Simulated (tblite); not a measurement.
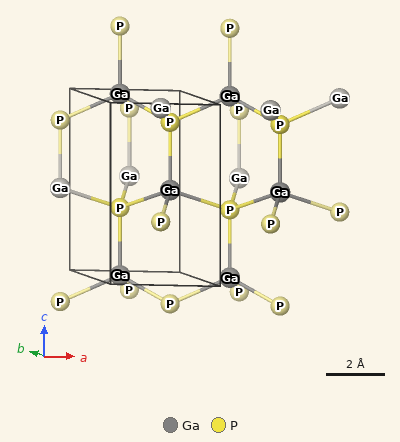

Figure 1. The input geometry (ball-and-stick view of the cell of the calculation, repeated 2 × 1 × 1, seen slightly off an axis; neighbours outside the cell are drawn fainter). Near neighbours in the crystal (not all of them lie inside the picture): Ga has 4 P at 2.36 to 2.37 Å; P has 4 Ga at 2.36 to 2.37 Å.

## Single-point calculation of GaP

The run: single-point calculation of GaP (P6₃mc, 4 atoms in the cell). Method and program: with the settings of its input (tblite 0.8.0).

The structure derives from a Materials Project entry. The geometry comes from this level: r2SCAN. It belongs to a series of runs on one base structure; here: mixer-damping = 0.7.

Input file:
```python
import json
from ase import Atoms
from ase.build import make_supercell
from ase.units import Bohr, GPa, Hartree
from tblite.interface import Calculator

atoms = Atoms(['Ga', 'Ga', 'P', 'P'],
              cell=[[3.842119, 0.0, -0.0], [-1.92106, 3.327373, -0.0], [-0.0, -0.0, 6.336962]],
              scaled_positions=[[0.666667, 0.333333, 0.50009], [0.333333, 0.666667, 9e-05], [0.666667, 0.333333, 0.87391], [0.333333, 0.666667, 0.37391]],
              pbc=True)
cluster = make_supercell(atoms, [[3, 0, 0], [0, 3, 0], [0, 0, 2]])
calc = Calculator('GFN2-xTB', cluster.numbers, cluster.positions / Bohr, lattice=cluster.cell[:] / Bohr, periodic=cluster.pbc)
calc.set('temperature', 0.02 / Hartree)
calc.set('max-iter', 150)
calc.set('mixer-damping', 0.7)
res = calc.singlepoint()
levels = res.get('orbital-energies') * Hartree
nv = round(res.get('orbital-occupations').sum() / 2)
cells = len(cluster) // len(atoms)
out = {'energy_per_cell': res.get('energy') * Hartree / cells, 'homo': levels[nv - 1], 'lumo': levels[nv],
       'stress': (-res.get('virial') * Hartree / cluster.get_volume() / GPa).tolist(), 'charges': res.get('charges')[:len(atoms)].tolist(), 'electrons': 2 * nv / cells}
json.dump(out, open('results.json', 'w'))
for key, value in out.items():
    print(key, value)
```

Machine: 1 thread of Arm Neoverse N1, 16 GiB of memory available, shared host.

Command:
```bash
python run.py
```

What the program printed:
```
------------------------------------------------------------
  cycle        total energy    energy error   density error
------------------------------------------------------------
      1     -131.7545507732  -1.3242137E+02   2.5487988E-01
      2     -130.3270506123   1.4275002E+00   2.4930468E-01
      3     -135.4084914304  -5.0814408E+00   5.9342848E-02
      4     -135.5303366199  -1.2184519E-01   6.5374086E-02
      5     -135.7280490154  -1.9771240E-01   4.1562739E-02
      6     -135.7142939234   1.3755092E-02   2.3445524E-02
      7     -135.7515972958  -3.7303372E-02   1.0313006E-02
      8     -135.7529516620  -1.3543661E-03   7.8144332E-03
      9     -135.7534298764  -4.7821447E-04   2.4042789E-03
     10     -135.7534015418   2.8334687E-05   4.9866251E-04
     11     -135.7534043144  -2.7726619E-06   8.2938904E-05
     12     -135.7534043212  -6.7426527E-09   6.4462476E-05
     13     -135.7534043678  -4.6653355E-08   1.5804558E-05
------------------------------------------------------------

 total:                                  11.971 sec
energy_per_cell -205.22434946526607
homo -9.056616499257863
lumo -5.990611074878106
stress [[9.259211146342194, 0.00012207166725318122, 1.6842718092410595e-07], [0.0001220716672534709, 9.259328317011878, -9.7228330683421e-08], [1.684271810005582e-07, -9.722833072684132e-08, 7.874029891598245]]
charges [0.1837687962897886, 0.18374380821559821, -0.1837657729134542, -0.18376518959771646]
electrons 16.0
```

Results in brief:

| quantity | value |
| --- | --- |
| outcome | converged |
| space group (tolerance 0.01 Å) | P6₃mc (186) |
| electrons treated | 16 |
| total energy | −205.2243 eV |
| band gap | 3.07 eV |
| pressure | 8.80 GPa |
| wall time | 13 s |
| peak memory | 0.14 GiB |

Remarks:

Settings noted for this run: mixer-damping = 0.7.
